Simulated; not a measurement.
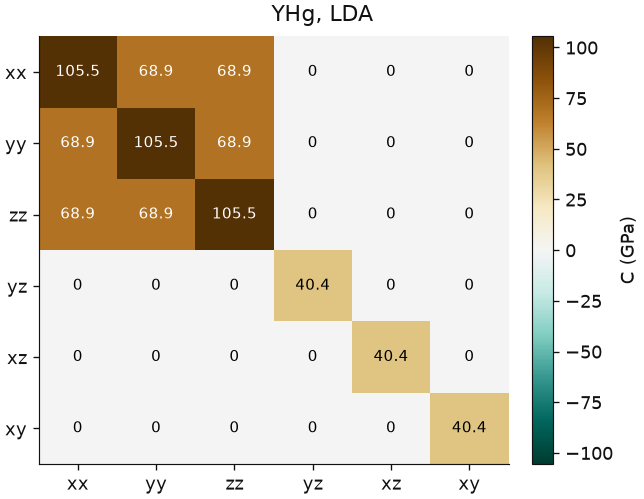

Figure. Stiffness matrix in Voigt order for YHg, space group Pm-3m (No. 221).

All six eigenvalues of the matrix are positive (the least is 36.6 GPa), so the crystal is mechanically stable. Over all directions E runs from 51 to 104 GPa, a ratio of 2.0. E is 51 GPa along x, y and z alike, and 104 GPa along the body diagonal x + y + z. The Hill averages are K = 81 GPa and G = 29 GPa, Poisson's ratio 0.34; K/G = 2.76, above Pugh's empirical 1.75, a sign of ductile behaviour in a metal.

Method: elastic stress-strain coefficients at zero temperature from small strains of the given cell, Voigt order xx yy zz yz xz xy, Cartesian axes of the cell vectors; plane waves with PAW datasets, Γ-centred k mesh. Level: LDA, no spin polarisation.

wave cutoff 420 eV; k mesh 12×12×12; occupations Fermi–Dirac; smearing width 0.15 eV; ions relaxed; strain amplitude 0.005.

Structure:
```xyz
2
Lattice="3.6239 0.0000 0.0000 0.0000 3.6239 0.0000 0.0000 0.0000 3.6239" Properties=species:S:1:pos:R:3 pbc="T T T"
Y     1.8119    1.8119    1.8119
Hg    0.0000    0.0000    0.0000
```

Limits of the calculation: metal sensitive to the k mesh.

Input file:
```
crystal:
  lattice:
    - [3.6238695547, 0.0, 0.0]
    - [0.0, 3.6238695547, 0.0]
    - [0.0, 0.0, 3.6238695547]
  atoms:
    - { symbol: "Y", position: [0.5, 0.5, 0.5] }
    - { symbol: Hg, position: [0.0, 0.0, 0.0] }
basis:
  ecutwfc: 420
kpoints:
  mp_grid: { grid: [12, 12, 12] }
hamiltonian:
  xc: lda
scf:
  occupations: { method: fermi_dirac, width: 0.15 }
output:
  forces: true
  stress: true
  eigenvalues: true
elastic:
  mode: relaxed_ion
  amplitude: 0.005
```

Launched with:
```bash
dft run input.yaml --threads 1 --pin off --max-ram 3072MiB --backend cpu --events-out ev --progress --plain --runs-dir out
```

Run time: the LDA elastic-constant run behind this (2 atoms in its input) took 1.7 min (wall time) on one thread of Arm Neoverse V2, with a peak memory of 0.52 GiB. The host was shared, and the program was a development build.
